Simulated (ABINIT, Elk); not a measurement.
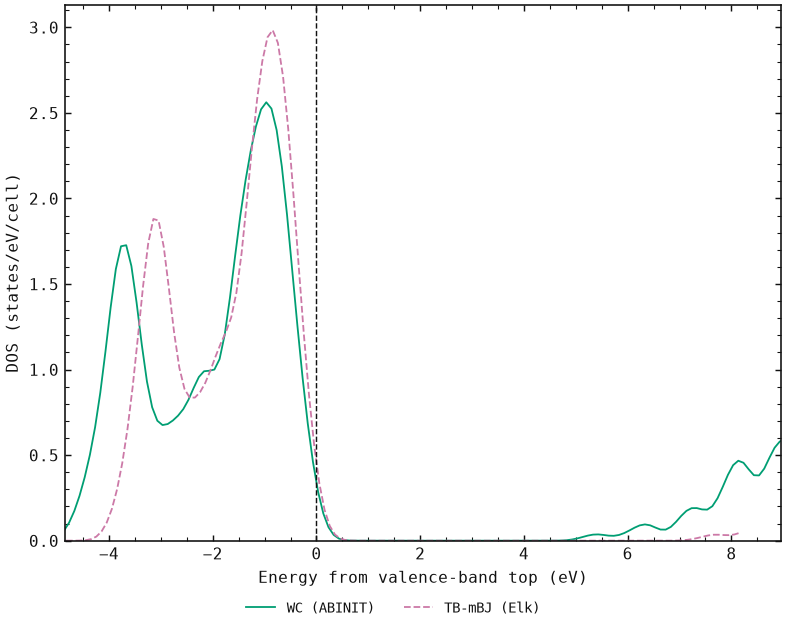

Total densities of states of rocksalt MgO, space group Fm-3m (No. 225), 2 atoms in the primitive cell (cubic a = 4.194 Å), by two methods on the same cell. The DOS curves are built from the levels of the k mesh with Gaussians 0.55 eV wide, which also blur the band edges; ripples of that width can come from the mesh. Each is counted from its own valence-band top.

> How do the methods compare?

WC (ABINIT) gives a gap of 4.79 eV and TB-mBJ (Elk) gives a gap of 7.16 eV.

Settings. WC (ABINIT): JTH PAW PBE v2.0, no spin polarisation, no spin-orbit coupling, 11×11×11 k mesh, 626 eV cutoff, Fermi-Dirac smearing of 0.05 eV (ABINIT). TB-mBJ (Elk): all-electron APW+lo, no spin polarisation, no spin-orbit coupling, 11×11×11 k mesh, Fermi-Dirac smearing of 0.05 eV (Elk 11.2.3 (patched build)).

Gaps are the smallest over all k points computed. The two runs differ in program as well. The cell is a database's computed one. WC (ABINIT): the PAW data sets were made with another functional. LDA, GGA and most meta-GGA functionals understate gaps. TB-mBJ (Elk): this is a model potential without an energy functional, so only levels have meaning.

Wall time with 2 atoms in the input: WC band structure in ABINIT, 31 s on one thread of Arm Neoverse V1. Time covers all that its run computed. The hosts were shared, so times are rough.
